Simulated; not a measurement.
# What a change does: single-point calculation on NiS2

System: NiS2 (6 atoms in the cell).
Method of run 1: DFT PBE, scalar-relativistic, plane waves, PAW, spin-polarised.

The structure derives from a Materials Project entry. Text and figures count atoms from 1; the logs count them from 0 in places.

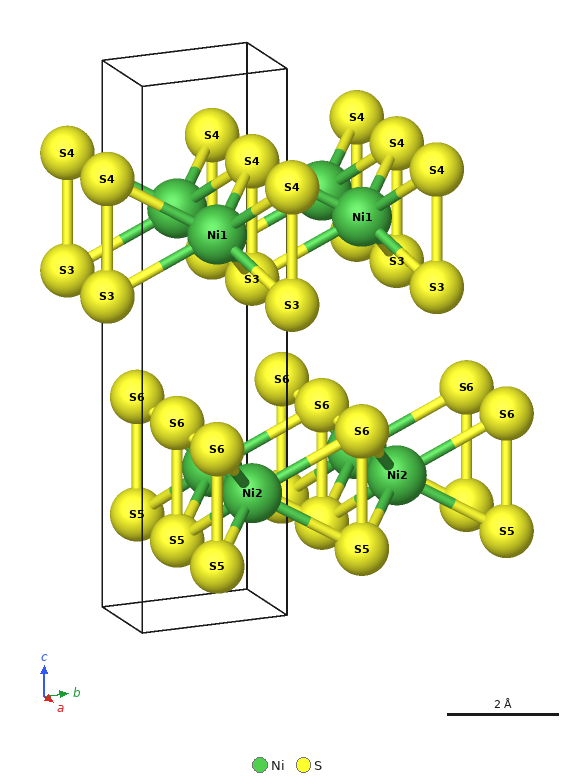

Figure 1. The input geometry (ball-and-stick view of the cell of the calculation, repeated 2 × 2 × 1, seen slightly off an axis; bonded neighbours outside the cell are drawn too; atoms are numbered from 1 in the order of the input). An atom can appear more than once, as a periodic image.

**The input, run 1**
```yaml
crystal:
  lattice:
    - [3.5162581064, 0.0, 0.0]
    - [-1.7581290532, 3.0451688464, 0.0]
    - [0.0, 0.0, 9.984633]
  atoms:
    - { symbol: Ni, position: [0.66666667, 0.33333333, 0.75], spin: 2.0 }
    - { symbol: Ni, position: [0.33333333, 0.66666667, 0.25], spin: 2.0 }
    - { symbol: S, position: [0.33333333, 0.66666667, 0.642663] }
    - { symbol: S, position: [0.33333333, 0.66666667, 0.857337] }
    - { symbol: S, position: [0.66666667, 0.33333333, 0.142663] }
    - { symbol: S, position: [0.66666667, 0.33333333, 0.357337] }
basis:
  ecutwfc: 420
kpoints:
  mp_grid: { grid: [6, 6, 2] }
hamiltonian:
  xc: pbe
scf:
  occupations: { method: gaussian, width: 0.1 }
output:
  forces: true
  stress: true
  eigenvalues: true
  populations: true
magnetization:
  spin_polarized: true
```

Launched with:
```bash
dft run input.yaml --threads 1 --pin off --max-ram 2560MiB --backend cpu --events-out ev --progress --plain --runs-dir out
```

Hardware: 1 thread of INTEL XEON PLATINUM @ 2.10GHz (Emerald Rapids), 24 GiB of memory available, shared host.

**Output, shortened to warnings, some set-up lines, iterations and results (run 1)**
```
WARN: the starting moments were not kept: the SCF closed with an absolute magnetisation of 1.4e-6 μB, where they sum to 4 μB in size (2 sites). That is at most 0.1 of that sum. Measured as dr2_m measures the in/out step, that magnetisation stands 8.5e-13 eV from none, at or under the dr2_threshold of 1.0e-7 eV: it is no larger than a step whose dr2_m would equal this threshold. The system may …
Basis set: ecut = 420 eV, 2091 PW (Γ), exchange–correlation on 48×48×144 points (8 copies of the dense FFT grid, shifted against one another)
Symmetry: 24 space group operations
k-points: 14 of 72
Initial density: superposition of atomic densities (chi_scale 0.1, normalization cell, long waves kept (reshape's long-wave potential 0.02 eV rms))
[...]
SCF iter   1: F=—  HF=-15284.361642 eV  |F-HF|=—  |Δ(HF+E_count)|=         —  Δρ=1.37e-1 (↑9.31e-2 ↓1.37e-1)  dr2=4.72e0  dr2_m=1.24e1  M=0.275 μB ∫|m|=0.627 μB  β_m=0.30  …
SCF iter   2: F=—  HF=-15286.462322 eV  |F-HF|=—  |Δ(HF+E_count)|=    2.10e0  Δρ=9.35e-2 (↑7.53e-2 ↓9.35e-2)  dr2=2.44e0  dr2_m=6.65e0  M=0.223 μB ∫|m|=0.499 μB  β_m=0.65  …
SCF iter   3: F=—  HF=-15289.058730 eV  |F-HF|=—  |Δ(HF+E_count)|=    2.60e0  Δρ=4.94e-2 (↑3.48e-2 ↓4.94e-2)  dr2=6.39e0  dr2_m=5.32e-2  M=0.034 μB ∫|m|=0.089 μB  β_m=0.49  …
SCF iter   4: F=—  HF=-15288.160650 eV  |F-HF|=—  |Δ(HF+E_count)|=   8.98e-1  Δρ=5.91e-3 (↑5.91e-3 ↓5.20e-3)  dr2=3.50e-1  dr2_m=1.49e-3  M=0.015 μB ∫|m|=0.059 μB  β_m=0.74  …
SCF iter   5: F=—  HF=-15288.076170 eV  |F-HF|=—  |Δ(HF+E_count)|=   8.45e-2  Δρ=4.57e-3 (↑3.80e-3 ↓4.57e-3)  dr2=6.73e-2  dr2_m=3.74e-4  M=-0.001 μB ∫|m|=0.008 μB  β_m=0.87  …
[... 5 lines ...]
SCF iter  11: F=—  HF=-15288.111527 eV  |F-HF|=—  |Δ(HF+E_count)|=   1.30e-6  Δρ=1.05e-5 (↑1.03e-5 ↓1.05e-5)  dr2=4.14e-7  dr2_m=2.97e-11  M=-0.000 μB ∫|m|=0.000 μB  β_m=1.00 …
SCF iter  12: F=—  HF=-15288.111527 eV  |F-HF|=—  |Δ(HF+E_count)|=   1.06e-7  Δρ=5.57e-6 (↑5.57e-6 ↓4.85e-6)  dr2=1.00e-7  dr2_m=1.35e-10  M=0.000 μB ∫|m|=0.000 μB  β_m=1.00  …
SCF iter  13: F=—  HF=-15288.111527 eV  |F-HF|=—  |Δ(HF+E_count)|=  6.26e-10  Δρ=6.79e-7 (↑6.79e-7 ↓4.26e-7)  dr2=8.04e-10  dr2_m=1.80e-11  M=0.000 μB ∫|m|=0.000 μB  β_m=0.91 …
SCF iter  14: F=-15288.111527 eV  HF=-15288.111527 eV  |F-HF|=2.27e-9  |Δ(HF+E_count)|=  2.29e-10  Δρ=8.32e-7 (↑7.97e-7 ↓8.32e-7)  dr2=2.41e-9  dr2_m=4.24e-13  M=0.000 μB …
SCF 1 converged in 14 iterations: F = -15288.111527 eV  dr2 = 2.41e-9
WARN: the starting moments were not kept: the SCF closed with an absolute magnetisation of 1.4e-6 μB, where they sum to 4 μB in size (2 sites). That is at most 0.1 of that sum. Measured as dr2_m measures the in/out step, that magnetisation stands 8.5e-13 eV from none, at or under the dr2_threshold …
SCF converged after 14 iterations
Magnetization: 0.0000 μB (30.0000 up, 30.0000 down)
Absolute magnetization: 0.0000 μB (∫|ρ↑−ρ↓|, with the PAW one-centre terms)
Spin contamination: 0.0000 ħ² per cell (⟨S²⟩ above its minimum at these occupations)
Per-site moments (μB) at R_I (Å): [(3.36275661391911e-7, 0.9469496093402778), (3.3627566127809566e-7, 0.9469496093402779), (5.2024693548300834e-8, 0.884169455664825), (5.202469339338539e-8, 0.884169455664825), (5.2024693378924407e-8, 0.884169455664825), (5.202469340330684e-8, 0.884169455664825)]
Free energy (F): -15288.111527 eV
Harris-Foulkes:  -15288.111527 eV  (|F-HF|=2.27e-9)
Internal energy: -15288.094999 eV  (E = F + TS)
E sigma→0 (E₀):  -15288.103263 eV
Entropy (-TS):   -0.016528 eV (-2.755 meV/atom)
Fermi energy:    8.778642 eV
--- Per-component energies (eV) ---
  E_band       = -900.549140
  E_kinetic    = 992.312564
  E_local      = -11692.700265  (includes V_loc(G=0)·N_el)
  E_nonlocal   = 1395.291508
[...]
```

For run 2 the input was changed thus:
```diff
-    - { symbol: Ni, position: [0.66666667, 0.33333333, 0.75], spin: 2.0 }
-    - { symbol: Ni, position: [0.33333333, 0.66666667, 0.25], spin: 2.0 }
+    - { symbol: Ni, position: [0.66666667, 0.33333333, 0.75] }
+    - { symbol: Ni, position: [0.33333333, 0.66666667, 0.25] }
-  mp_grid: { grid: [6, 6, 2] }
+  mp_grid: { grid: [12, 12, 4] }
-magnetization:
-  spin_polarized: true
+  write_density: true
+  write_potential: true
+  elf: true
+  volumetric_format: npy
```

How does run 2 compare with run 1?

With the same functional and potentials, run 2 lies 3.9 meV per atom higher (other lines of the input change too). The largest force goes from 0.216 to 0.103 eV/Å. The SCF takes 8 iterations against 14. The irreducible k-points go from 14 to 57. On the same kind of shared host run 2 took about 1.4 times as long. The two runs start from different initial densities, which also moves the count.

**Output, shortened to warnings, some set-up lines, iterations and results (run 2)**
```
Basis set: ecut = 420 eV, 2091 PW (Γ), exchange–correlation on 48×48×144 points (8 copies of the dense FFT grid, shifted against one another)
Symmetry: 24 space group operations
k-points: 57 of 576
Initial density: superposition of atomic densities (neutral atoms: chi_scale 0, normalization atom), corrected by the library's trained network
[...]
SCF iter   1: F=—  HF=-15288.149698 eV  |F-HF|=—  |Δ(HF+E_count)|=         —  Δρ=2.61e-2  dr2=6.62e-1  ethr=1.77e-3  ⟨swp⟩=6.3  Hψ=8548  notcnv=0
SCF iter   2: F=—  HF=-15288.106897 eV  |F-HF|=—  |Δ(HF+E_count)|=   4.28e-2  Δρ=1.70e-2  dr2=1.91e-1  ethr=1.10e-3  ⟨swp⟩=2.0  Hψ=3334  notcnv=0  defer=43
SCF iter   3: F=—  HF=-15288.089448 eV  |F-HF|=—  |Δ(HF+E_count)|=   1.74e-2  Δρ=5.29e-3  dr2=2.06e-2  ethr=3.18e-4  ⟨swp⟩=2.0  Hψ=3267  notcnv=0  defer=43
SCF iter   4: F=—  HF=-15288.088004 eV  |F-HF|=—  |Δ(HF+E_count)|=   1.44e-3  Δρ=6.05e-4  dr2=2.74e-4  ethr=3.43e-5  ⟨swp⟩=2.1  Hψ=2526  notcnv=0  defer=43
SCF iter   5: F=—  HF=-15288.088174 eV  |F-HF|=—  |Δ(HF+E_count)|=   1.70e-4  Δρ=1.99e-4  dr2=4.31e-5  ethr=4.57e-7  ⟨swp⟩=2.1  Hψ=3052  notcnv=0  defer=43
SCF iter   6: F=—  HF=-15288.088163 eV  |F-HF|=—  |Δ(HF+E_count)|=   1.04e-5  Δρ=2.77e-5  dr2=7.01e-7  ethr=7.19e-8  ⟨swp⟩=2.1  Hψ=3006  notcnv=0  defer=43
SCF iter   7: F=—  HF=-15288.088165 eV  |F-HF|=—  |Δ(HF+E_count)|=   1.80e-6  Δρ=1.09e-5  dr2=1.32e-7  ethr=1.67e-10  ⟨swp⟩=12.3  Hψ=15922  notcnv=0
SCF iter   8: F=-15288.088165 eV  HF=-15288.088165 eV  |F-HF|=2.91e-9  |Δ(HF+E_count)|=   1.22e-7  Δρ=1.36e-6  dr2=1.11e-9  ethr=1.67e-10  ⟨swp⟩=9.4  Hψ=13725  notcnv=0
SCF 1 converged in 8 iterations: F = -15288.088165 eV  dr2 = 1.11e-9
SCF converged after 8 iterations
Free energy (F): -15288.088165 eV
Harris-Foulkes:  -15288.088165 eV  (|F-HF|=2.91e-9)
Internal energy: -15288.073480 eV  (E = F + TS)
E sigma→0 (E₀):  -15288.080823 eV
Entropy (-TS):   -0.014685 eV (-2.448 meV/atom)
Fermi energy:    8.774343 eV
--- Per-component energies (eV) ---
  E_band       = -899.357328
  E_kinetic    = 992.539815
  E_local      = -11694.190090  (includes V_loc(G=0)·N_el)
  E_nonlocal   = 1395.461452
  E_hartree    = 5027.867991
  E_xc         = -555.868652
  E_vxc        = -565.738577  (∫ρ·V_xc dr)
  E_paw        = -5667.641183  (= ΣΔE_a)
  E_vpaw       = -1083.166091  (= ΣTr[D̂ρ^β])
  E_aug_tail   = 0.000986  (compensation charges beyond the density's cutoff)
  E_ewald      = -4786.243799
  E_smearing   = -0.014685  (= −TS)
  E_closure    = -0.000000  (closes the sum)
  Σ components = -15288.088165   (vs F -15288.088165, Δ=0.00e0)
--- Forces (eV/Å), atoms counted from 1 ---
  atom   1  Ni     0.00000000    -0.00000000    -0.00000000
  atom   2  Ni     0.00000000     0.00000000     0.00000000
  atom   3  S     -0.00000000    -0.00000000    -0.10267819
  atom   4  S     -0.00000000    -0.00000000     0.10267819
  atom   5  S      0.00000000     0.00000000    -0.10267819
  atom   6  S     -0.00000000     0.00000000     0.10267819
  max |Σ_I F_I| component: 4.16e-17 eV/Å
--- Stress (GPa, compression-positive) ---
        0.216350      -0.000000       0.000000
        0.000000       0.216350       0.000000
        0.000000       0.000000       2.210139
  P = ⅓ Tr σ = 0.8809 GPa (8.809 kbar)
--- Löwdin populations: 6 sites ---
  site symbol       q [e]
     0     Ni     17.3837
     1     Ni     17.3837
     2      S      6.1320
     3      S      6.1320
     4      S      6.1320
     5      S      6.1320
  spilling = 0.011741 (of n_electrons = 60.000000)
```

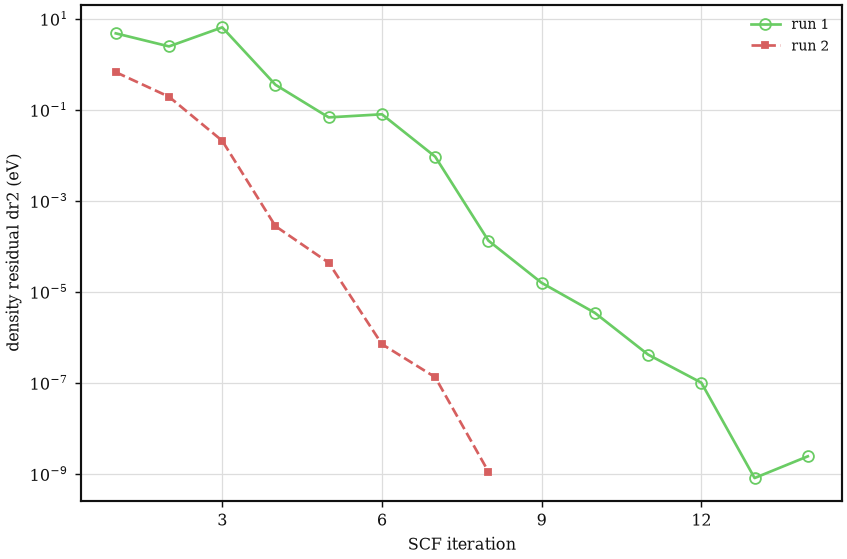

Figure 2. Convergence of the two runs: density residual dr2 against the SCF iteration. Run 1 takes 14 iterations in all, and run 2 takes 8.

**The two runs side by side**

| quantity | run 1 | run 2 |
| --- | --- | --- |
| outcome | converged | converged |
| free energy per atom (eV) | −2548.0186 | −2548.0147 |
| energy per atom, smearing taken to zero (eV) | −2548.0172 | −2548.0135 |
| gap on the mesh (eV) | 0.00 | 0.00 |
| net moment of the cell (μB) | 0.00 | – |
| absolute moment of the cell (μB) | 0.00 | – |
| pressure (GPa) | 0.92 | 0.88 |
| largest force (eV/Å) | 0.216 | 0.103 |
| SCF iterations | 14 | 8 |
| irreducible k-points | 14 | 57 |
| plane waves at Γ | 2091 | 2091 |
| wall time (shared host) | 7.7 s | 11 s |

For run 1: Warnings: starting moments were lost or changed. For run 2: The run has no spin polarisation, so a magnetic state may lie lower.
